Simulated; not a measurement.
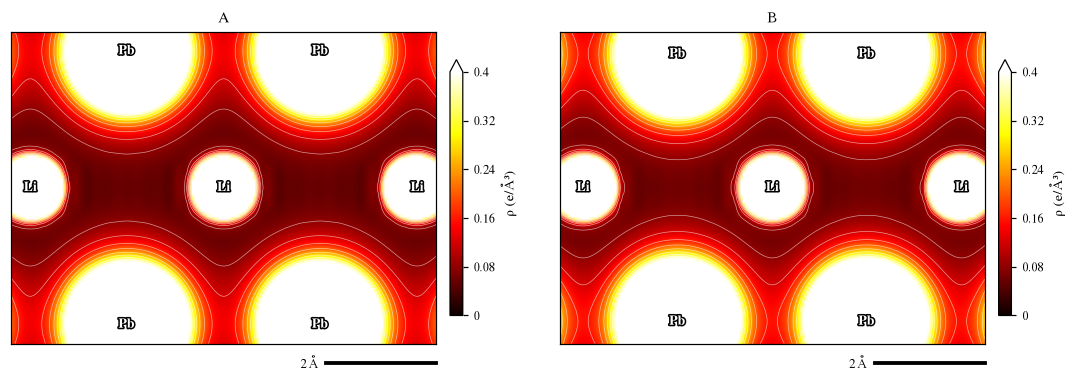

LiPb. The valence electron density of two cells that differ in size, on the (101̄) plane of each (indices in the axes of the calculation cell), at one length scale and on one colour scale: A has 21.7 Å³ an atom and B 20.3.

Space group Pm-3m; computed without spin polarisation.

All numbers below come from DFT r2SCAN, scalar-relativistic, plane waves, PAW.

Core electrons are frozen (PAW), and the valence fields are smoothed inside the atomic spheres.

The larger cell:

```
CELL_PARAMETERS angstrom
2.48464 1.43451 2.02868
-2.48464 1.43451 2.02868
0.00000 -2.86901 2.02868
ATOMIC_POSITIONS crystal
Li 0.50000 0.50000 0.50000
Pb 0.00000 0.00000 0.00000
```

The smaller cell: a = 3.437 Å, b = 3.437 Å, c = 3.437 Å, α = 90.00°, β = 90.00°, γ = 90.00°.

### What changes from the larger cell to the smaller?

From the larger cell to the smaller, Li–Pb goes from 3.04 to 2.98 Å, and the density at its midpoint from 0.14 to 0.16 e/Å³; the pressure goes from 1.0 to 4.0 GPa.

Cost: of two timed runs behind this (inputs of 2 atoms), the shorter took 64 s of wall time and the longer 68 s, on one thread of Arm Neoverse V1. The hosts were shared with other jobs. The program was a development build.
